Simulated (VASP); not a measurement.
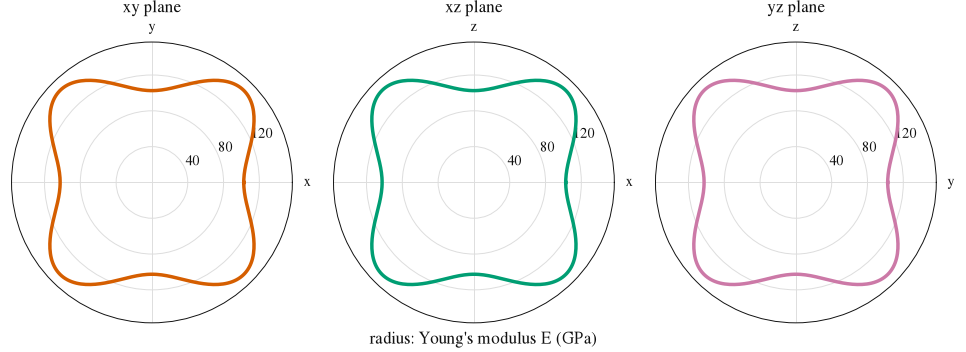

The figure shows the Young's modulus as a function of direction in the xy, xz and yz planes.

Computed with VASP 6.6.1: plane-wave DFT, no spin polarisation; elastic constants in Voigt order on the axes of the given cell. Level: LDA.

For which of these solids was it computed?
A. GaP, F-43m (No. 216), 19.6 Å³/atom
B. BN, F-43m (No. 216), 5.7 Å³/atom
C. Si, P6/mmm (No. 191), 14.5 Å³/atom

A, GaP: E along x, y, z: 103, 103, 103 GPa. The others give: Si, E along x, y, z: 186, 186, 332 GPa; BN, E along x, y, z: 749, 749, 749 GPa.

Timing: 3 timed runs behind this (LDA elastic-constant) took 49 s to 4.5 min of wall time each, on one MPI rank of Intel Xeon 6975P-C (Granite Rapids) or Intel Xeon Platinum 8488C (Sapphire Rapids). The hosts were shared with other jobs.
